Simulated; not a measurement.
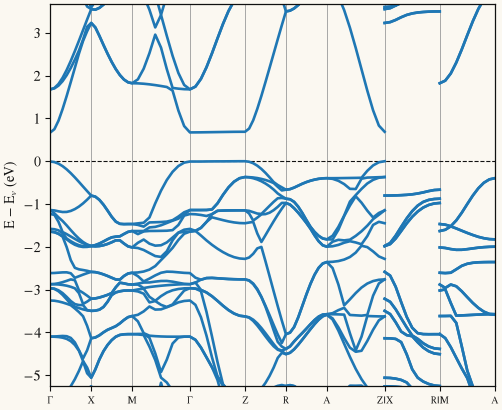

Band structure. Energies are counted from the top of the valence band.

> What lattice type does the k path imply?

A primitive tetragonal lattice: the path Γ–X–M–Γ–Z–R–A–Z|X–R|M–A runs through the special points of its Brillouin zone.

Structure: WO₃, space group P4/nmm (No. 129), 8 atoms in the cell; a = 5.303 Å, c = 3.935 Å (tetragonal axes).

Computed with an electronic-structure code: revPBE, built-in PAW, no spin polarisation, no spin-orbit coupling, 4×4×5 k mesh, 420 eV cutoff.

> What does the band structure say about the gap?

The bands leave a gap. The gap along this path is 0.67 eV, from the valence-band top at Z to the conduction-band bottom at Γ; the smallest direct gap, at Γ, is only slightly larger at 0.68 eV. At Z the lowest conduction band lies only 0.01 eV higher. At Γ the top valence band lies only 0.01 eV lower.

> How many bands meet at the valence-band top?

The top valence level at Z is a single band, not degenerate (spin aside).

> What are the direct gaps at R, X and M?

The direct gaps are 4.16 eV at R, 4.03 eV at X and 3.29 eV at M.

The cell was measured hot, at 1200 K. Spin-orbit coupling is left out, which matters for W. The PAW data sets were made with another functional. LDA, GGA and most meta-GGA functionals understate gaps. The cell is at 10 GPa in this functional. The usual form of WO3 is monoclinic.

A run of the revPBE band structure behind this (8 atoms in its input) took 4.4 s of wall time on 4 threads of Arm Neoverse V2, with a peak memory of 0.54 GiB. Command: `dft run input.yaml --threads 4 --pin off --max-ram 11264MiB --backend cpu --events-out ev --progress --plain --runs-dir out`. The host was shared, and the program was a development build.
